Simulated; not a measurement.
# KI: what the fields show

```
CELL_PARAMETERS angstrom
4.63118 0.00000 0.00000
-2.31559 4.01030 0.00000
0.00000 0.00000 8.12004
ATOMIC_POSITIONS crystal
K 0.00000 0.00000 0.00000
K 0.00000 0.00000 0.50000
I 0.66660 0.33321 0.75000
I 0.33340 0.66679 0.25000
```

Space group P6₃/mmc (the run itself found Cmcm); a cell that goes back to a database of computed crystals (as listed there, or changed since), not necessarily the ambient phase; started from the database structure prototype, which need not be the ambient phase; changed on purpose from its base cell (hydrostatic strain -5.5%); computed pressure about 3 GPa in this cell.

Computed with DFT, HSE06, plane waves, PAW.

Core electrons are frozen (PAW), and the valence fields are smoothed inside the atomic spheres.

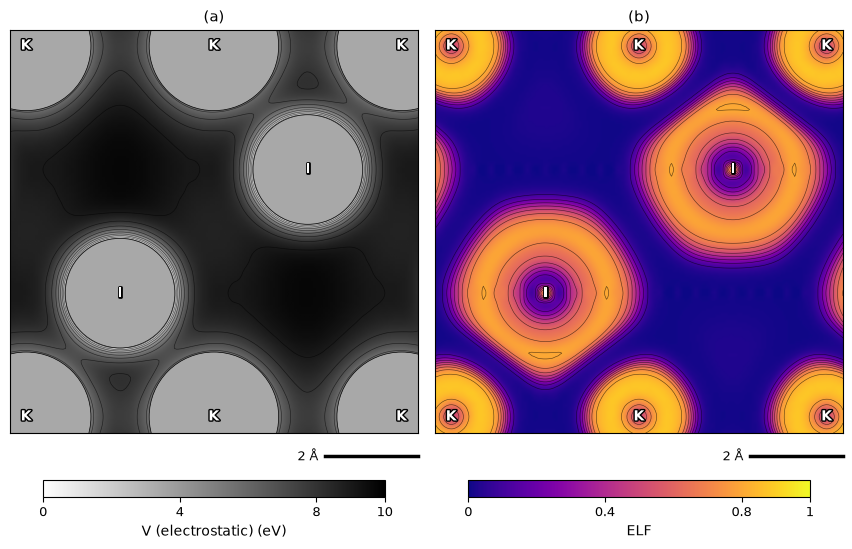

Figure 1. (a) electrostatic potential (local pseudopotential plus Hartree) felt by an electron; (b) ELF on the (110) plane of the conventional cell. Grey discs cover the atomic cores in the potential map.

Q: Read the bonding off the picture.

A:
- The plane passes through K and I nuclei.
- K–I (3.36 Å): the ELF peaks at about 0.80 in the valence shell of I, 1.3 Å from its nucleus, and drops to about 0.05 between the two atoms (a largely ionic contact).
- The features right at K lie inside the PAW spheres, where the map follows smoothed inner orbitals and isn't to be read closely.
- Outside the cores the potential energy rises away from the atoms and is highest about 2.7 Å from the nearest atoms; its zero is arbitrary.

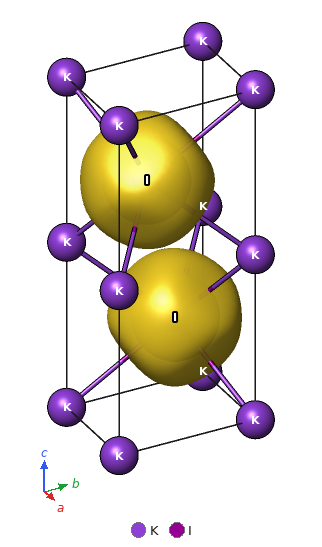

Figure 2. Isosurface of the ELF at 0.7 (yellow), seen slightly off an axis. Only the valence region is drawn (cores and ρ < 0.01 e/Å³ removed). Sticks mark near contacts.

Q: What do the ELF domains correspond to?

A: The surface consists of two regions wrapped around I (the valence shell of each), counted in one cell of 4 atoms. Any copies at cell faces, edges or corners count once.

Q: Metal or insulator at this level of theory?

A: It is gapped, with a Kohn–Sham gap of 5.3 eV at the computed k-points (the band edges may lie off the mesh, which would make the gap smaller).

Time and hardware: the HSE06 single point behind this (4 atoms in its input) took 74 s of wall time on 4 threads of Arm Neoverse V2, with a peak memory of 3.4 GiB. Launch command: `dft run input.yaml --threads 4 --pin off --max-ram 4608MiB --backend cpu --events-out ev --progress --plain --runs-dir out`. The host was shared, so the time is rough. The program was a development build.
